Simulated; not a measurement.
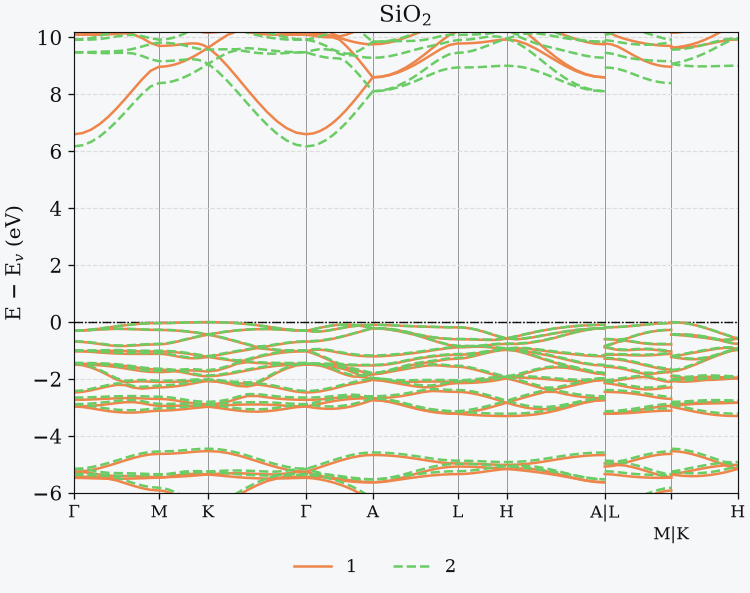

Band structures of SiO₂, space group P3_221 (No. 154), 9 atoms in the cell (a = 4.917 Å, c = 5.432 Å (hexagonal axes)), by two methods on the same cell. Each is counted from its own valence-band top.

Q: Which curve is which? The methods: r2SCAN, RPBE.

A: 1 is r2SCAN; 2 is RPBE. r2SCAN gives a gap of 6.60 eV along the path and RPBE gives a gap of 6.17 eV along the path.

Settings. r2SCAN: built-in PAW, no spin polarisation, no spin-orbit coupling, 6×6×5 k mesh, 500 eV cutoff, Fermi-Dirac smearing of 0.05 eV. RPBE: built-in PAW, no spin polarisation, no spin-orbit coupling, 6×6×5 k mesh, 420 eV cutoff, Fermi-Dirac smearing of 0.05 eV.

Bands are joined in order of energy. The cell is at 9 GPa in RPBE and 0 GPa in r2SCAN. The PAW data sets were made with another functional. LDA, GGA and most meta-GGA functionals understate gaps.

Wall time of the runs with 9 atoms in the input: RPBE band structure, 15 s; r2SCAN band structure, 34 s. They ran on 4 threads of Arm Neoverse V1. Each time covers all that its run computed. The hosts were shared, so the times are rough. The program was a development build.
